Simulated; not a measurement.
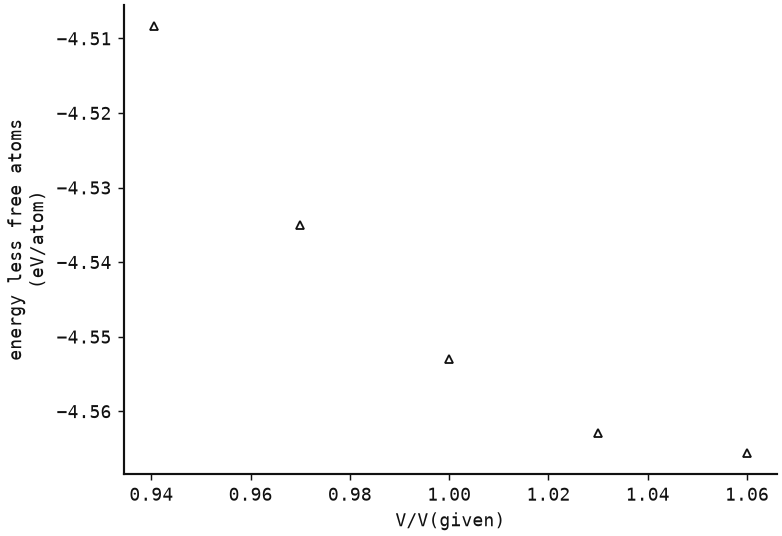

The picture above shows the energy less free atoms against V/V(given) for Y, space group Fm-3m (No. 225).

The given structure:
```
Y
1.0
     0.00000    2.48500    2.48500
     2.48500    0.00000    2.48500
     2.48500    2.48500    0.00000
Y
1
Direct
  0.00000 0.00000 0.00000
```

Calculation: periodic Kohn-Sham DFT of a crystal at fixed atoms, scaled to the stated factor times the given cell; pressure positive in compression, energy less spherical unpolarised free atoms. Level: PBE.

method all-electron LAPW; relativity scalar; k mesh 13×13×13; occupations Fermi–Dirac; smearing width 0.05 eV; basis error target 1 (meV/atom); nucleus Gaussian.

V(given) is 30.69 Å³/atom.

From this curve and the settings, what does the calculation give for the pressure at the same points?

The pressure falls from 5.560 GPa at V/V(given) 0.941 to −0.103 GPa at 1.060, and changes sign near 1.057.

```csv
V/V(given),pressure (GPa)
0.941,5.560
0.970,3.899
1.000,2.402
1.030,1.075
1.060,-0.103
```

Time and hardware: 5 timed runs behind this took 3.4 to 5.5 s of wall time each (median 4.1 s), on one thread (processor not recorded). The program was a development build.
